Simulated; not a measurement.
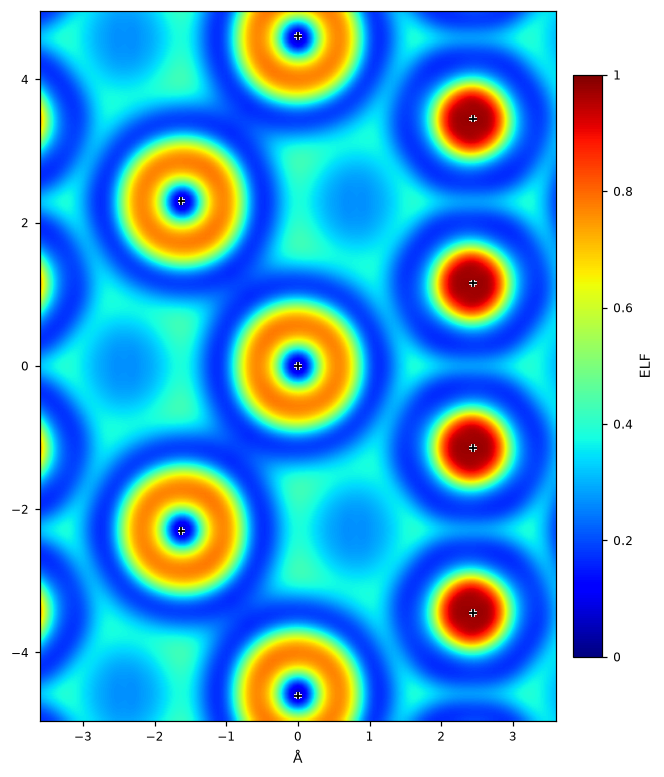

The electron localisation function on a plane through atoms (crosses mark nuclei in the plane).

Computed with DFT PBEsol, scalar-relativistic, plane waves, PAW.

Candidates:
A. TiSb, a = 3.88 Å, b = 3.88 Å, c = 6.14 Å, α = 90.00°, β = 90.00°, γ = 120.00°. Space group P6₃/mmc; changed on purpose from its base cell (volume × 0.94, shape and atoms relaxed); computed pressure about 7 GPa in this cell; computed without spin polarisation.
B. NbCo2, a = 6.51 Å, b = 6.51 Å, c = 6.51 Å, α = 90.00°, β = 90.00°, γ = 90.00°. Space group Fd-3m; changed on purpose from its base cell (volume × 0.94); computed pressure about 18 GPa in this cell; computed without spin polarisation.
C. CsO2, a = 4.32 Å, b = 4.32 Å, c = 7.18 Å, α = 90.00°, β = 90.00°, γ = 90.00°. Space group I4/mmm; spin-polarised.

Question: Which system is this?

Answer: Candidate B: NbCo2 on the (110) plane of the conventional cell, which holds Nb and Co. Co–Co (2.30 Å): the ELF is about 0.30 at the midpoint: no localised pair shows between them. Nb–Co (2.70 Å): the ELF is about 0.25 at the midpoint; no localised pair shows between them.

Wall times: PBEsol single point (6 atoms), 18 s on one thread of Arm Neoverse V1; PBEsol fixed-volume relaxation (4 atoms), 39 s on one thread of Arm Neoverse V2; PBEsol cell relaxation (3 atoms), 4.7 min on one thread of Arm Neoverse V1. This isn't a like-for-like benchmark. The hosts were shared, so the times are rough. The program was a development build.
